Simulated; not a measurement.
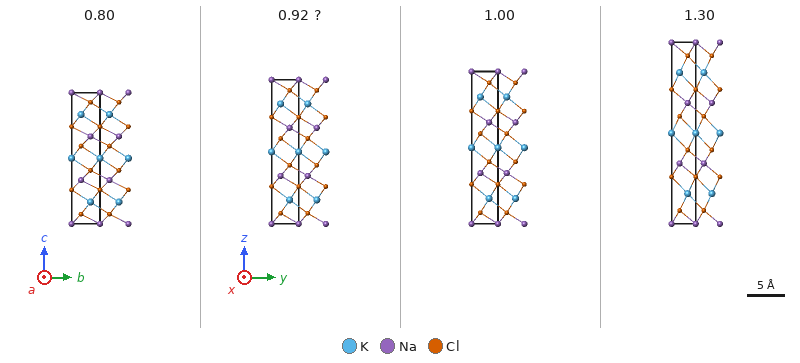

Energy scan for crystalline KNaCl2 (R-3m), in which the ratio of the cell's length along z to its lengths across, counted as 1 for the reference, is changed at fixed volume (a c/a path), with the atoms kept at their fractional coordinates. x, y and z are the Cartesian axes of the input. A ball-and-stick model of the conventional cell (3 times the calculation's cell), repeated 2 × 2 × 1 with one cell outlined, seen along the a axis. Lengths and directions refer to the drawn axes.

The calculation used DFT PBEsol, scalar-relativistic, plane waves, PAW. (plane-wave cutoff 420 eV; k-point mesh 9 × 9 × 9; occupations gaussian; smearing width 0.05 eV; no spin polarisation). Energies (free energies at the smearing named) are counted from the cell as listed in its source, which wasn't relaxed.

```
axial ratio over its reference value  energy change (meV/atom)
                                0.80                      33.3
                                0.85                      18.8
                                0.92                         ?
                                0.96                       0.8
                                1.00                       0.0
                                1.05                       3.6
                                1.10                      12.6
                                1.20                      47.2
                                1.30                     104.1
```

One row is withheld. What is its energy?

A straight line between the two neighbours gives 7.3 meV/atom. A cubic through the four nearest rows (0.80, 0.85, 0.96, 1.00) gives, with Lagrange weights, (−0.1400)(33.3) + (0.4655)(18.8) + (0.9545)(0.8) + (−0.2800)(0.0) = 4.9 meV/atom. The calculation gives 4.8 meV/atom, so the cubic is 0.1 meV/atom too high and the straight line 2.5 meV/atom too high, as the curve bends upwards here.

The whole profile:

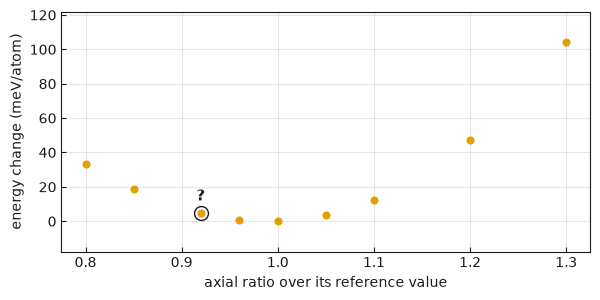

Timing: 9 of the runs behind this (PBEsol single point; inputs of 4 atoms) took 2.4 to 2.8 s of wall time each (median 2.5 s), on one thread (processor not recorded). The program was a development build.
